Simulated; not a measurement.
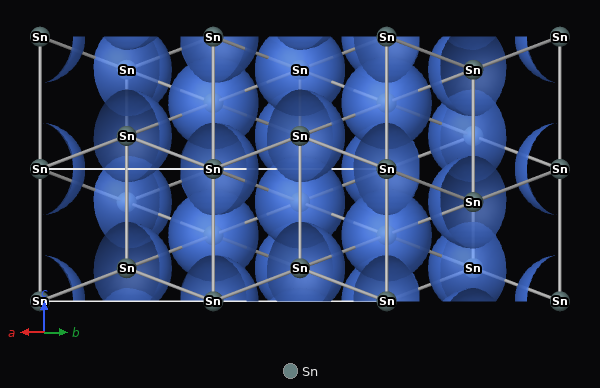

Figure 1: Sn. Isosurface of the valence pseudo-density at 0.4 e/Å³ (blue), seen along [110]. Sticks mark near contacts.

Space group I4₁/amd; a cell that goes back to a database of computed crystals (as listed there, or changed since), not necessarily the ambient phase; computed pressure about 2 GPa in this cell.

Method: Kohn-Sham DFT of a periodic cell, PBEsol, built-in PAW.

```yaml
crystal:
  lattice:
    - [5.77640, 0.00000, 0.00000]
    - [0.00000, 5.77640, 0.00000]
    - [0.00000, 0.00000, 3.11736]
  atoms:
    - { symbol: Sn, position: [0.00000, 0.00000, 0.00000] }
    - { symbol: Sn, position: [0.50000, 0.50000, 0.50000] }
    - { symbol: Sn, position: [0.00000, 0.50000, 0.25000] }
    - { symbol: Sn, position: [0.50000, 0.00000, 0.75000] }
```

How is the density connected at this value?

At this value the density breaks into separate islands; it holds about 75 % of the electrons treated as valence (semicore included). It bridges none of the near contacts. It is pinched off along the sampled Sn–Sn (2.99 Å) and Sn–Sn (3.12 Å) contacts. On the grid the lowest density along these lines, outside the cores, is 0.26 e/Å³ (Sn–Sn, 2.99 Å) and 0.21 e/Å³ (Sn–Sn, 3.12 Å).

Does the calculation give a band gap?

It is metallic or semimetallic at this level of theory: no gap opens.

Cost: the PBEsol cell relaxation behind this (2 atoms in its input) took 10 s on 2 threads of Intel Xeon 6975P-C (Granite Rapids), with a peak memory of 0.41 GiB. Command: `dft run input.yaml --threads 2 --pin off --max-ram 5632MiB --backend cpu --events-out ev --progress --plain --runs-dir out`. The host was shared, so the time is rough. The program was a development build.
